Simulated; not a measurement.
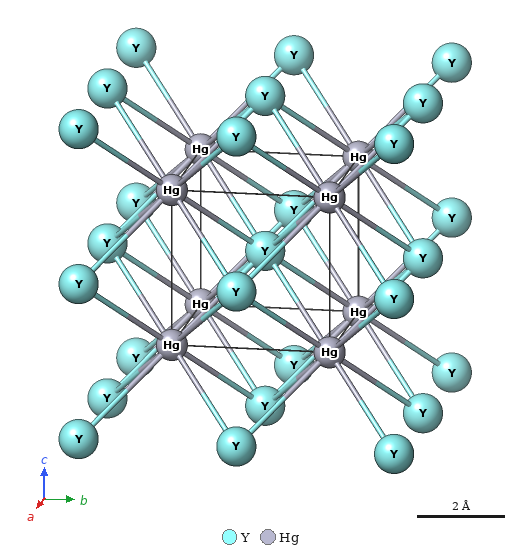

This ball-and-stick model is shown slightly off an axis. The lines enclose the conventional unit cell; boundary atoms appear with their images. The first bonded neighbours in the surrounding cells are also shown. Cell: a = 3.70 Å, b = 3.70 Å, c = 3.70 Å, α = 90.00°, β = 90.00°, γ = 90.00°.

Its origin is a structure as deposited in the Crystallography Open Database. Earlier steps of the study may have refined or changed the cell and positions. It went into a calculation with the program.

**Characterise what is shown.**

The material is YHg. The atoms follow space group Pm-3m (No. 221); the Bravais lattice is primitive cubic. The arrangement is known as caesium chloride (CsCl, B2) type. In the cell are 1 Y, 1 Hg, which makes 1 formula unit. Y is coordinated by eight Hg in a cubic arrangement at about 3.2 Å. Each Hg atom is coordinated by eight Y in a cubic arrangement at about 3.2 Å. The bonds build a three-dimensional framework.

Calculation details: DFT r2SCAN, scalar-relativistic, plane waves, PAW; plane waves up to 500 eV, k-points on a 12×12×12 grid, Gaussian smearing of 0.1 eV, no spin polarisation.

**Predict the gap.**

A metal: bands cross the Fermi level.

**What net charge does each kind of atom have (Bader)?**

Y +1.66 e; Hg -1.66 e.

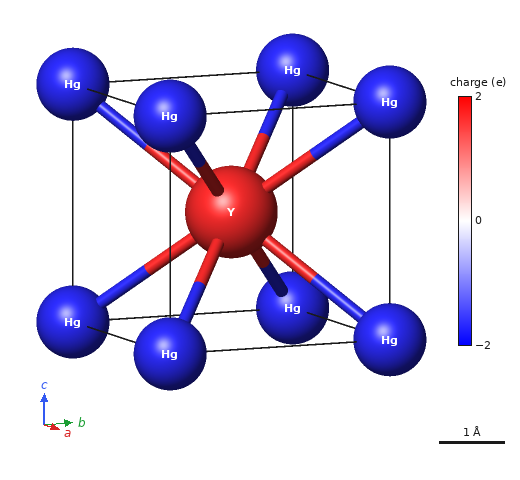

The atoms coloured by those charges. The run's cell of 2 atoms is drawn.

**Can this geometry be taken as optimised?**

Yes. All forces vanish to within 0.01 eV/Å. The pressure is 0.0 GPa, close to zero.

The r2SCAN single point behind this (2 atoms in its input) took 42 s on one thread of Arm Neoverse V1, with a peak memory of 0.51 GiB. Launch command: `dft run input.yaml --threads 1 --pin off --max-ram 2560MiB --backend cpu --events-out ev --progress --plain --runs-dir out`. The host was shared, so the time is rough. The program was a development build.
